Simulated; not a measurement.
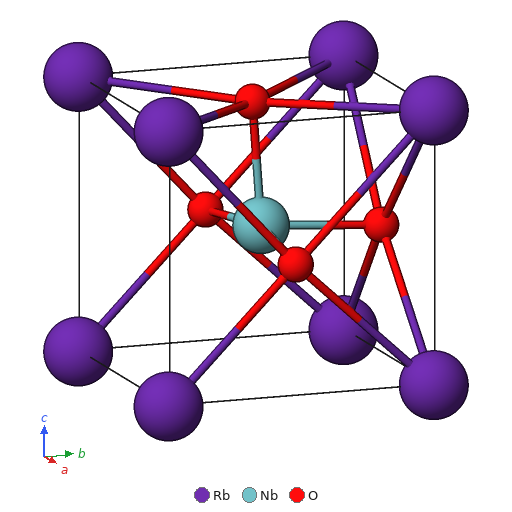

System: RbNbO₃, space group Amm2 (No. 38). The picture shows the cell.

Starting cell:
```xyz
5
Lattice="3.9830 0.0000 0.0000 0.0000 2.8989 2.9141 0.0000 -2.8989 2.9141" Properties=species:S:1:pos:R:3 pbc="T T T"
Rb    0.0000    0.0000   -0.0217
Nb    1.9915    0.0000    3.0046
O     0.0000    0.0000    2.7733
O     1.9915   -1.4071    4.2287
O     1.9915    1.4071    4.2287
```

Method: Born effective charges by linear response at the zone centre, in units of the proton charge, Cartesian axes of the given cell; DFT, PBEsol, plane waves, PAW. Level: PBEsol, no spin polarisation.

| setting | value |
| --- | --- |
| periodic directions | 3 |
| potentials | PAW |
| wave cutoff | 420 eV |
| k mesh | 6×6×6 |

Predict the mean Born effective charge of each atom. The cases: Rb; Nb; O 1; O 2; O 3.

The largest in size is that of Nb, 7.45 e, and the charges add up to 0.00 e. O 1 is the most anisotropic: its diagonal components run from −6.73 to −1.42 e.

| atom | mean Born effective charge (e) | Born charge xx (e) | Born charge zz (e) |
| --- | --- | --- | --- |
| Rb | 1.2 | 1.209 | 1.242 |
| Nb | 7.5 | 8.703 | 6.246 |
| O 1 | −3.2 | −6.727 | −1.504 |
| O 2 | −2.7 | −1.592 | −2.992 |
| O 3 | −2.7 | −1.592 | −2.992 |

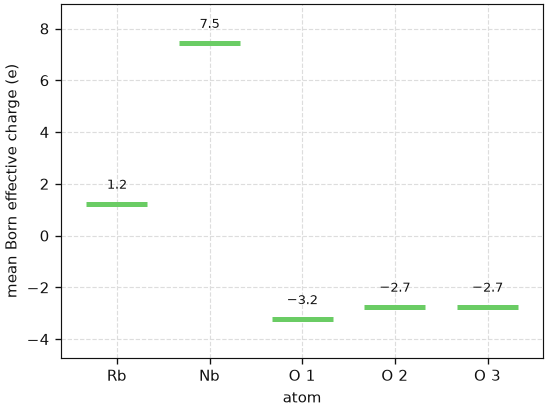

Limits of the calculation: empty bands loosely converged; reference bands not vouched for.
